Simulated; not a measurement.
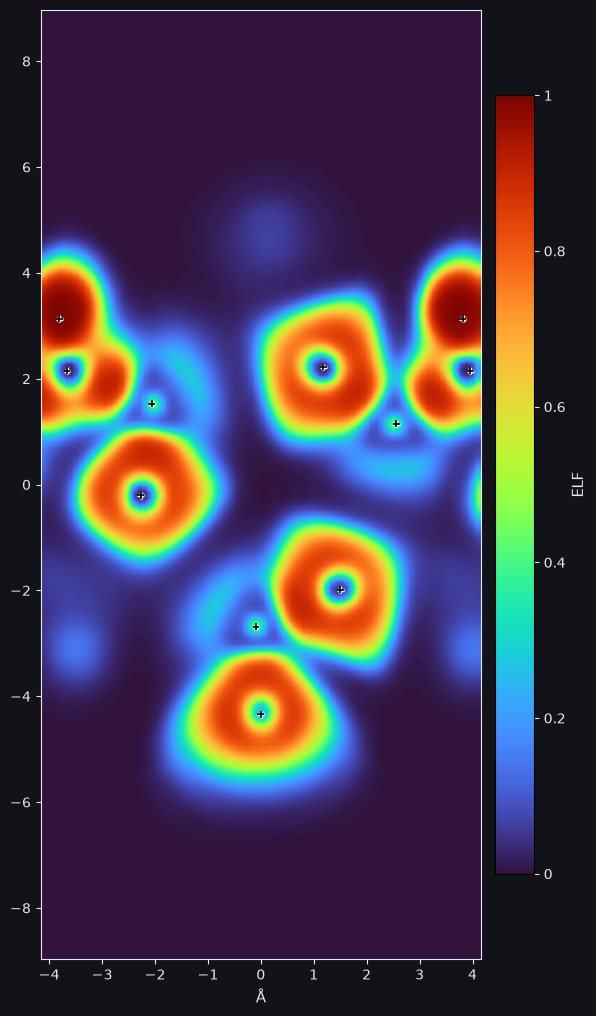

The electron localisation function on a plane through atoms (crosses mark nuclei in the plane).

Level of theory: DFT PBE+D3(BJ), scalar-relativistic, plane waves, PAW.

Candidates:
A. Si$_{3}$H$_{2}$N$_{4}$O (slab), a = 5.82 Å, b = 7.62 Å, c = 25.99 Å, α = 90.00°, β = 90.00°, γ = 90.00°. Relaxed with some atoms or directions held in place (force components of up to 0.5 eV/Å remain).
B. AlAs, a = 5.66 Å, b = 5.66 Å, c = 5.66 Å, α = 90.00°, β = 90.00°, γ = 90.00°. Space group F-43m.
C. Al$_{8}$As$_{8}$H$_{2}$CO (slab), a = 8.01 Å, b = 8.01 Å, c = 23.85 Å, α = 90.00°, β = 90.00°, γ = 120.00°. 

Which candidate gave the map?

Answer. Candidate A: Si$_{3}$H$_{2}$N$_{4}$O on the (100) plane of the calculation cell, a cut from vacuum to vacuum, which holds Si, N, O and H. N–H (1.01 Å): the ELF climbs to about 1 towards the hydrogen, as it does in any bond to H; an ordinary covalent bond to hydrogen. Si–O (1.66 Å): the ELF peaks at about 0.85 between the atoms, as expected for a polar covalent bond.

Time and hardware: 3 timed runs behind this (inputs of 2 to 40 atoms) needed 1.8 s to 20 min of wall time each, on 4 threads of various AMD EPYC, Arm Neoverse and Intel Xeon processors. The hosts were shared, and the program was a development build.
